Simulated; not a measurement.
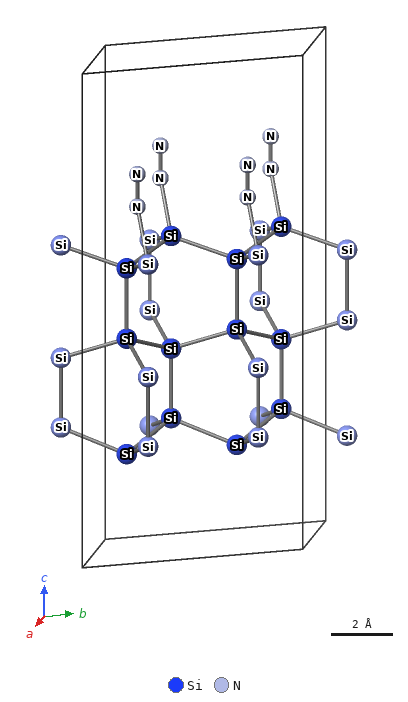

Fig. 1: The starting structure (ball-and-stick view of the 1 × 2 repeat of the cell, with the vacuum cut short, seen slightly off an axis; neighbours outside the cell are drawn fainter). An atom can appear more than once, as a periodic image. Near neighbours in the periodic cell (some may lie outside the picture): Si has 3 Si at 2.35 Å; Si has 4 Si at 2.31 to 2.39 Å; Si has 1 N at 2.03 Å and 3 Si at 2.31 Å; N has 1 N at 1.10 Å and 1 Si at 2.03 Å; N has 1 N at 1.10 Å.

# Run report: Si$_{3}$N, geometry relaxation (part 1 of 3)

- system: Si$_{3}$N (slab, 8 atoms in the cell)
- method: DFT PBEsol, scalar-relativistic, plane waves, PAW, no spin polarisation

The structure derives from a Materials Project entry. The input holds or restrains some coordinates. It belongs to a series of runs on one base structure; here: N2 put at a bridge Si-Si site.

## Input file
```yaml
crystal:
  lattice:
    - [3.8248883482, 0.0, 0.0]
    - [-1.9124441741, 3.3124504762, 0.0]
    - [0.0, 0.0, 27.2211317575]
  atoms:
    - { symbol: Si, position: [0.6666666667, 0.3333333333, 0.3122574063] }
    - { symbol: Si, position: [0.3333333333, 0.6666666667, 0.3415299163] }
    - { symbol: Si, position: [0.3333333333, 0.6666666667, 0.4284226885] }
    - { symbol: Si, position: [0.6666666667, 0.3333333333, 0.4564202391] }
    - { symbol: Si, position: [0.6666666667, 0.3333333333, 0.5443410684] }
    - { symbol: Si, position: [0.3333333333, 0.6666666667, 0.5689762176] }
    - { symbol: "N", position: [0.0, 0.5, 0.6314276988] }
    - { symbol: "N", position: [0.0, 0.5, 0.6718374808] }
basis:
  ecutwfc: 420
kpoints:
  mp_grid: { grid: [9, 9, 1] }
hamiltonian:
  xc: pbesol
scf:
  occupations: { method: gaussian, width: 0.05 }
output:
  forces: true
  eigenvalues: true
  write_density: true
  write_potential: true
  elf: true
  volumetric_format: npy
relax:
  adjacent_minimum: "off"
  f_tol: 0.03
  max_steps: 70
  constraints: [{ sites: [0, 1, 2] }]
efield:
  axis: 3
  dipole_correction: true
  ramp_width: 0.04
```

Machine: 1 thread of AMD EPYC (Zen 5), 64 GiB of memory available, shared host.

Launch command:
```bash
dft run input.yaml --threads 1 --pin off --max-ram 2560MiB --backend cpu --events-out ev --progress --plain --runs-dir out
```

## Output
```
Engine: dft, x86_64-unknown-linux-gnu
Pseudopotentials: kind: paw
Pseudopotential: Si, paw, valence charge 4, recommended cutoff 420 eV (normal), Si.paw
Pseudopotential: N, paw, valence charge 5, recommended cutoff 420 eV (normal), N.paw
Functional definition: PBEsol
  exchange = pbesol_x
  correlation = pbesol_c
Crystal: 8 atoms, lattice volume = 344.885 Å³
Basis set: ecut = 420 eV, 6739 PW (Γ), exchange–correlation on 54×54×384 points (8 copies of the dense FFT grid, shifted against one another)
Bands: 25, of which v1, the nominal top of the filled ones, is band 17 counted from 1 (16 counted from 0)
Symmetry: 2 space group operations
Space group: Cm (ITA 8), of the structure as read, at distance tolerance 7.0e-5 Å
k-points: 25 of 81 (time reversal used)
Non-local potential: Si, projectors of the file, l = 0: 2, l = 1: 2, l = 2: 2
Non-local potential: N, projectors of the file, l = 0: 2, l = 1: 2, l = 2: 1
PAW form: soft (Blöchl's): semilocal exchange-correlation on the pseudo side does not see the compensation charge
PAW frozen core: Si, regenerated for the run's functional, and the local potential with it (the file was generated under x = pbe(κ = 0.804, μ = 0.2195149727645171), c = pbe(β = 0.06672455060314922))
PAW frozen core: N, regenerated for the run's functional, and the local potential with it (the file was generated under x = pbe(κ = 0.804, μ = 0.2195149727645171), c = pbe(β = 0.06672455060314922))
PAW one-centre angular grid: Si, 110 points (default); XC on 64 Gauss nodes
PAW one-centre angular grid: N, 110 points (default); XC on 64 Gauss nodes
Initial density: superposition of atomic densities (neutral atoms: chi_scale 0, normalization atom), corrected by the library's trained network
Initial wavefunctions: pseudopotential atomic-orbital guess
Functional: x = pbesol(κ = 0.804, μ = 0.12345679012345678), c = pbesol(β = 0.046)
SCF iter   1: F=—  HF=-4482.642742 eV  |F-HF|=—  |Δ(HF+E_count)|=         —  Δρ=8.27e-3  dr2=1.85e0  ethr=1.77e-3  p=-0.052 e·Å  D=-2.73e-2 V/Å  ΔV_dip=0.74 eV  dr2_dipole=7.84e-1  V_vac-E_F(+/−)=5.79/5.04 eV  ⟨swp⟩=9.6  Hψ=4390  notcnv=0  defer=8
efield: sawtooth ramp at fractional position 0.9720 (placed from the atoms, in the widest stretch of the axis that holds none; the zero of the levels goes with the place), width 0.0400; the density the first Hamiltonian is built on has a dipole p = -0.052 e·Å; the dipole correction subtracts the counter field D = -2.73e-2 V/Å, which shifts the + side's vacuum level by +0.74 eV against the − side's; the planar-averaged density in the ramp window peaks in size at 1.5e-5 e/Å³
preconditioner: auto → LDOS  [metal: Δε(μ)=0.014 eV  Ē_g=8.139 eV  σ=0.050 eV  W_gap=0.15  n_scr=16 (ndim 8)  ℏωp=11.3 eV  f_vac=0.519  D(μ)=5.01/eV (n_scr^D=14)  β→1.0]
SCF iter   2: F=—  HF=-4482.484204 eV  |F-HF|=—  |Δ(HF+E_count)|=   1.59e-1  Δρ=4.22e-3  dr2=3.50e-1  ethr=1.77e-3  p=0.011 e·Å  D=5.85e-3 V/Å  ΔV_dip=-0.16 eV  dr2_dipole=4.72e-2  V_vac-E_F(+/−)=4.89/5.04 eV  ⟨swp⟩=2.8  Hψ=1002  notcnv=0  defer=49
SCF iter   3: F=—  HF=-4482.477188 eV  |F-HF|=—  |Δ(HF+E_count)|=   7.02e-3  Δρ=1.67e-3  dr2=5.31e-2  ethr=1.03e-3  p=0.019 e·Å  D=1.02e-2 V/Å  ΔV_dip=-0.28 eV  dr2_dipole=4.57e-4  V_vac-E_F(+/−)=4.70/4.98 eV  ⟨swp⟩=1.8  Hψ=735  notcnv=0  defer=60
SCF iter   4: F=—  HF=-4482.476560 eV  |F-HF|=—  |Δ(HF+E_count)|=   6.27e-4  Δρ=1.29e-3  dr2=3.07e-2  ethr=1.56e-4  p=0.022 e·Å  D=1.16e-2 V/Å  ΔV_dip=-0.32 eV  dr2_dipole=1.27e-2  V_vac-E_F(+/−)=4.59/4.91 eV  ⟨swp⟩=3.5  Hψ=1091  notcnv=0  defer=63
SCF iter   5: F=—  HF=-4482.475050 eV  |F-HF|=—  |Δ(HF+E_count)|=   1.51e-3  Δρ=3.77e-4  dr2=2.50e-3  ethr=9.03e-5  p=0.021 e·Å  D=1.13e-2 V/Å  ΔV_dip=-0.31 eV  dr2_dipole=1.25e-3  V_vac-E_F(+/−)=4.58/4.89 eV  ⟨swp⟩=1.0  Hψ=783  notcnv=0  defer=63
SCF iter   6: F=—  HF=-4482.475009 eV  |F-HF|=—  |Δ(HF+E_count)|=   4.07e-5  Δρ=2.34e-4  dr2=5.00e-4  ethr=7.34e-6  p=0.019 e·Å  D=1.00e-2 V/Å  ΔV_dip=-0.27 eV  dr2_dipole=5.26e-7  V_vac-E_F(+/−)=4.59/4.87 eV  ⟨swp⟩=2.2  Hψ=797  notcnv=0  defer=63
SCF iter   7: F=—  HF=-4482.474981 eV  |F-HF|=—  |Δ(HF+E_count)|=   2.81e-5  Δρ=5.66e-5  dr2=5.78e-5  ethr=1.47e-6  p=0.019 e·Å  D=9.83e-3 V/Å  ΔV_dip=-0.27 eV  dr2_dipole=5.67e-6  V_vac-E_F(+/−)=4.59/4.85 eV  ⟨swp⟩=2.1  Hψ=849  notcnv=0  defer=63
SCF iter   8: F=-4482.474974 eV  HF=-4482.474977 eV  |F-HF|=2.90e-6  |Δ(HF+E_count)|=   4.25e-6  Δρ=2.22e-5  dr2=3.56e-6  ethr=6.62e-8  p=0.018 e·Å  D=9.42e-3 V/Å  ΔV_dip=-0.26 eV  dr2_dipole=9.24e-7  V_vac-E_F(+/−)=4.59/4.84 eV  ⟨swp⟩=22.8  Hψ=7181  notcnv=0
SCF 1 converged in 8 iterations: F = -4482.474974 eV  dr2 = 3.56e-6
  Residual-converged pass: ⟨swp⟩=1.1  Hψ=727  notcnv=0  max |occ|·‖R‖ = 7.0e-9 eV (tolerance 1.0e-8 eV)  dr2=3.56e-6  dr2_onsite=6.12e-8  max |Δocc| = 1.1e-12
  greatest PAW one-centre occupation: 0.853 electrons in one spin orbital (limit 2), on the N atom at site 7 (counted from 0), in its partial waves of l = 0
relax step   1: F+E_penalty+E_count = -4482.47497424 eV  Δ(F+E_penalty+E_count) = +0.000e0 eV  max|allowed force component| = 3.969e0 eV/Å  Δτ_max = 0.0000 Å  (8 SCF iters, dr2 threshold 2.25e-5 eV, accepted)
Initial density: handed on by an earlier stage of this run
Initial wavefunctions: those handed on with the density
iter 1 solved again at ethr=9.80e-4 eV; its pass at ethr=3.10e-3 eV (dr2=3.33e-1 eV) is discarded
SCF iter   1: F=—  HF=-4482.836212 eV  |F-HF|=—  |Δ(HF+E_count)|=         —  Δρ=1.90e-2  dr2=3.43e-1  ethr=9.80e-4  p=0.018 e·Å  D=9.42e-3 V/Å  ΔV_dip=-0.26 eV  dr2_dipole=2.94e-4  V_vac-E_F(+/−)=4.57/4.83 eV  ⟨swp⟩=1.1  Hψ=3186  notcnv=0  defer=33
efield: sawtooth ramp at fractional position 0.9720 (handed on by an earlier solve), width 0.0400; the density the first Hamiltonian is built on has a dipole p = 0.018 e·Å; the dipole correction subtracts the counter field D = 9.42e-3 V/Å, which shifts the + side's vacuum level by -0.26 eV against the − side's; the planar-averaged density in the ramp window peaks in size at 1.0e-7 e/Å³
preconditioner: auto → LDOS  [metal: Δε(μ)=0.024 eV  Ē_g=8.064 eV  σ=0.050 eV  W_gap=0.27  n_scr=16 (ndim 8)  ℏωp=11.3 eV  f_vac=0.515  D(μ)=5.33/eV (n_scr^D=14)  β→1.0]
SCF iter   2: F=—  HF=-4482.778439 eV  |F-HF|=—  |Δ(HF+E_count)|=   5.78e-2  Δρ=6.65e-3  dr2=1.22e-1  ethr=9.80e-4  p=0.002 e·Å  D=9.09e-4 V/Å  ΔV_dip=-0.02 eV  dr2_dipole=1.38e-3  V_vac-E_F(+/−)=4.81/4.84 eV  ⟨swp⟩=2.4  Hψ=1134  notcnv=0  defer=33
SCF iter   3: F=—  HF=-4482.752653 eV  |F-HF|=—  |Δ(HF+E_count)|=   2.58e-2  Δρ=1.38e-3  dr2=4.17e-3  ethr=3.59e-4  p=0.007 e·Å  D=3.77e-3 V/Å  ΔV_dip=-0.10 eV  dr2_dipole=4.22e-5  V_vac-E_F(+/−)=4.73/4.84 eV  ⟨swp⟩=2.0  Hψ=1178  notcnv=0  defer=60
SCF iter   4: F=—  HF=-4482.752845 eV  |F-HF|=—  |Δ(HF+E_count)|=   1.91e-4  Δρ=4.94e-4  dr2=1.70e-3  ethr=1.23e-5  p=0.007 e·Å  D=3.78e-3 V/Å  ΔV_dip=-0.10 eV  dr2_dipole=4.36e-6  V_vac-E_F(+/−)=4.74/4.84 eV  ⟨swp⟩=2.0  Hψ=1063  notcnv=0  defer=61
SCF iter   5: F=—  HF=-4482.752847 eV  |F-HF|=—  |Δ(HF+E_count)|=   1.94e-6  Δρ=2.42e-4  dr2=4.62e-4  ethr=4.99e-6  p=0.008 e·Å  D=4.14e-3 V/Å  ΔV_dip=-0.11 eV  dr2_dipole=1.98e-6  V_vac-E_F(+/−)=4.73/4.84 eV  ⟨swp⟩=1.1  Hψ=587  notcnv=0  defer=61
SCF iter   6: F=-4482.752826 eV  HF=-4482.752867 eV  |F-HF|=4.13e-5  |Δ(HF+E_count)|=   2.08e-5  Δρ=7.73e-5  dr2=5.31e-5  ethr=2.94e-7  p=0.008 e·Å  D=4.41e-3 V/Å  ΔV_dip=-0.12 eV  dr2_dipole=4.38e-7  V_vac-E_F(+/−)=4.72/4.84 eV  ⟨swp⟩=19.6  Hψ=6876  notcnv=0
SCF 2 converged in 6 iterations: F = -4482.752826 eV  dr2 = 5.31e-5
  greatest PAW one-centre occupation: 0.851 electrons in one spin orbital (limit 2), on the N atom at site 7 (counted from 0), in its partial waves of l = 0
relax step   2: F+E_penalty+E_count = -4482.75282610 eV  Δ(F+E_penalty+E_count) = -2.779e-1 eV  max|allowed force component| = 1.156e0 eV/Å  Δτ_max = 0.1944 Å  (6 SCF iters, dr2 threshold 1.00e-4 eV, accepted)
[... from here on the SCF iterations and repeated set-up lines of each step are left out, up to the last step ...]
SCF 3 converged in 7 iterations: F = -4482.847332 eV  dr2 = 1.52e-5
relax step   3: F+E_penalty+E_count = -4482.84733208 eV  Δ(F+E_penalty+E_count) = -9.451e-2 eV  max|allowed force component| = 1.417e0 eV/Å  Δτ_max = 0.1949 Å  (7 SCF iters, dr2 threshold 8.36e-5 eV, accepted)
SCF 4 converged in 7 iterations: F = -4482.960319 eV  dr2 = 2.38e-5
relax step   4: F+E_penalty+E_count = -4482.96031863 eV  Δ(F+E_penalty+E_count) = -1.130e-1 eV  max|allowed force component| = 1.710e0 eV/Å  Δτ_max = 0.2000 Å  (7 SCF iters, dr2 threshold 1.00e-4 eV, accepted)
SCF 5 converged in 6 iterations: F = -4483.087721 eV  dr2 = 4.76e-5
relax step   5: F+E_penalty+E_count = -4483.08772112 eV  Δ(F+E_penalty+E_count) = -1.274e-1 eV  max|allowed force component| = 2.324e0 eV/Å  Δτ_max = 0.1941 Å  (6 SCF iters, dr2 threshold 1.00e-4 eV, accepted)
SCF 6 converged in 6 iterations: F = -4483.189982 eV  dr2 = 1.33e-5
relax step   6: F+E_penalty+E_count = -4483.18998207 eV  Δ(F+E_penalty+E_count) = -1.023e-1 eV  max|allowed force component| = 1.956e0 eV/Å  Δτ_max = 0.2000 Å  (6 SCF iters, dr2 threshold 1.00e-4 eV, accepted)
SCF 7 converged in 7 iterations: F = -4483.259319 eV  dr2 = 4.48e-6
relax step   7: F+E_penalty+E_count = -4483.25931865 eV  Δ(F+E_penalty+E_count) = -6.934e-2 eV  max|allowed force component| = 6.310e-1 eV/Å  Δτ_max = 0.2000 Å  (7 SCF iters, dr2 threshold 1.00e-4 eV, accepted)
SCF 8 converged in 7 iterations: F = -4483.295561 eV  dr2 = 3.00e-6
relax step   8: F+E_penalty+E_count = -4483.29556129 eV  Δ(F+E_penalty+E_count) = -3.624e-2 eV  max|allowed force component| = 4.305e-1 eV/Å  Δτ_max = 0.2000 Å  (7 SCF iters, dr2 threshold 4.14e-5 eV, accepted)
SCF 9 converged in 7 iterations: F = -4483.312640 eV  dr2 = 1.24e-6
relax step   9: F+E_penalty+E_count = -4483.31264013 eV  Δ(F+E_penalty+E_count) = -1.708e-2 eV  max|allowed force component| = 2.643e-1 eV/Å  Δτ_max = 0.1841 Å  (7 SCF iters, dr2 threshold 1.93e-5 eV, accepted)
SCF 10 converged in 6 iterations: F = -4483.319743 eV  dr2 = 1.68e-5
relax step  10: F+E_penalty+E_count = -4483.31974301 eV  Δ(F+E_penalty+E_count) = -7.103e-3 eV  max|allowed force component| = 3.188e-2 eV/Å  Δτ_max = 0.1485 Å  (6 SCF iters, dr2 threshold 2.63e-5 eV, accepted)
SCF 11 converged in 5 iterations: F = -4483.319766 eV  dr2 = 2.92e-8
relax step  11: F+E_penalty+E_count = -4483.31976577 eV  Δ(F+E_penalty+E_count) = -2.276e-5 eV  max|allowed force component| = 3.382e-2 eV/Å  Δτ_max = 0.0000 Å  (5 SCF iters, accepted)
SCF 12 converged in 9 iterations: F = -4483.323830 eV  dr2 = 2.08e-8
relax step  12: F+E_penalty+E_count = -4483.32382968 eV  Δ(F+E_penalty+E_count) = -4.064e-3 eV  max|allowed force component| = 6.080e-2 eV/Å  Δτ_max = 0.1848 Å  (9 SCF iters, accepted)
SCF 13 converged in 8 iterations: F = -4483.325001 eV  dr2 = 1.19e-8
relax step  13: F+E_penalty+E_count = -4483.32500054 eV  Δ(F+E_penalty+E_count) = -1.171e-3 eV  max|allowed force component| = 1.407e-1 eV/Å  Δτ_max = 0.1384 Å  (8 SCF iters, dr2 threshold 3.70e-6 eV, accepted)
SCF 14 converged in 6 iterations: F = -4483.325293 eV  dr2 = 2.23e-6
relax step  14: F+E_penalty+E_count = -4483.32529333 eV  Δ(F+E_penalty+E_count) = -2.928e-4 eV  max|allowed force component| = 1.071e-1 eV/Å  Δτ_max = 0.0605 Å  (6 SCF iters, dr2 threshold 1.98e-5 eV, accepted)
SCF 15 converged in 7 iterations: F = -4483.325482 eV  dr2 = 1.86e-7
relax step  15: F+E_penalty+E_count = -4483.32548184 eV  Δ(F+E_penalty+E_count) = -1.885e-4 eV  max|allowed force component| = 3.309e-2 eV/Å  Δτ_max = 0.0648 Å  (7 SCF iters, dr2 threshold 6.64e-6 eV, accepted)
```

The PBEsol relaxation behind this (8 atoms in its input) took 2.7 min of wall time on one thread of AMD EPYC 9R45 (Zen 5). The machine was shared, so the time is rough. The program was a development build.
